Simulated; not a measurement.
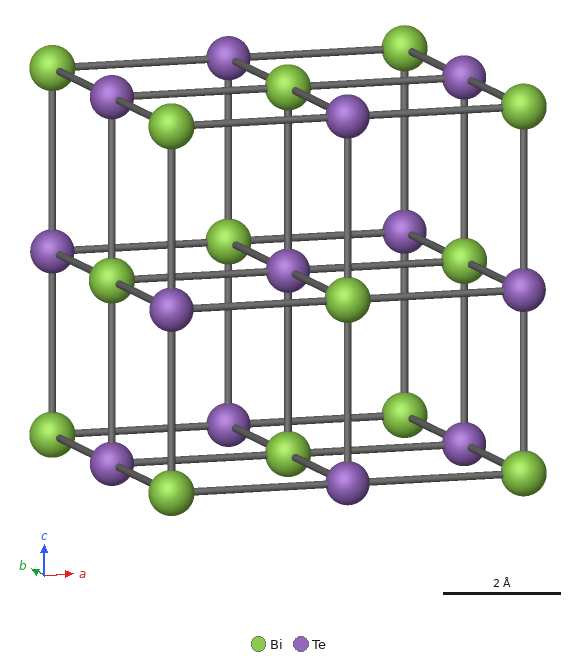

Phonons of solid BiTe, space group Fm-3m (No. 225), at the zone centre. Style: ball-and-stick. Shown: the conventional cell (4 times the calculation's cell), slightly off an axis. Lengths and directions refer to the drawn axes.

These are results of an electronic-structure code, DFT PBEsol, scalar-relativistic, plane waves, PAW, not measurements.

Input file:
```yaml
crystal:
  lattice:
    - [0.0, 3.2005777113, 3.2005777113]
    - [3.2005777113, 0.0, 3.2005777113]
    - [3.2005777113, 3.2005777113, 0.0]
  atoms:
    - { symbol: Bi, position: [0.0, 0.0, 0.0] }
    - { symbol: Te, position: [0.5, 0.5, 0.5] }
basis:
  ecutwfc: 420
kpoints:
  mp_grid: { grid: [12, 12, 12] }
hamiltonian:
  xc: pbesol
scf:
  occupations: { method: fermi_dirac, width: 0.15 }
output:
  eigenvalues: true
phonons:
  method: dfpt
  eigenvectors: true
```

The frequencies depend somewhat on the k-mesh and the smearing.

**Give the spectrum at this point.**

The calculation's cell holds 2 atoms, so there are 3 optical modes, in 1 level. The optical modes span T₁u. No level is unstable.

```tsv
level	symmetry	frequency (cm⁻¹)	activity
1	T₁u	97	infrared-active
```

In this calculation the crystal has no gap, so free carriers would screen its infrared response.

The modes drawn as arrows (one member of each degenerate set):

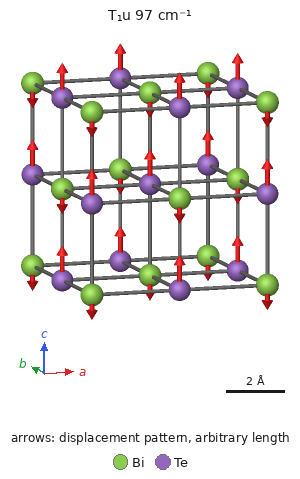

Run time: a run of the PBEsol phonon calculation behind this needed 38 s of wall time on one thread of Intel Xeon Platinum 8488C (Sapphire Rapids), with a peak memory of 1 GiB. The command was `dft run input.yaml --threads 1 --pin off --max-ram 3072MiB --backend cpu --events-out ev --progress --plain --runs-dir out`. The host was shared, and the program was a development build.
